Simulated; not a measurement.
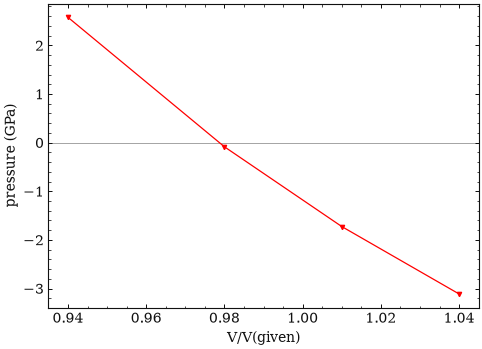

Plotted: pressure against V/V(given) for Sr₂NCl, space group R-3m (No. 166).

Cell as given: a = 7.319 Å, b = 7.319 Å, c = 7.319 Å, α = 30.81°, β = 30.81°, γ = 30.81°; 4 atoms.

Computed with an electronic-structure code: periodic Kohn-Sham DFT of a crystal at fixed atoms, scaled to the stated factor times the given cell; pressure positive in compression. Level: PBEsol.

- method: all-electron PAW
- relativity: scalar
- k mesh: 9×9×9
- occupations: Fermi–Dirac
- smearing width: 0.02 eV
- nucleus: Gaussian

V(given) is 22.81 Å³/atom.

Tabulate the plotted points.

```tsv
V/V(given)	pressure (GPa)
0.94	2.577
0.98	-0.085
1.01	-1.725
1.04	-3.112
```

Caveats: the atomic fractions, and in a volume scan the shape, are frozen while scaling, which makes layered, chain and framework solids too stiff.

Time and hardware: 4 timed runs behind this (inputs of 4 atoms) needed 12 to 13 s of wall time each, on one thread of Intel Xeon 6975P-C (Granite Rapids). The hosts were shared, and the program was a development build.
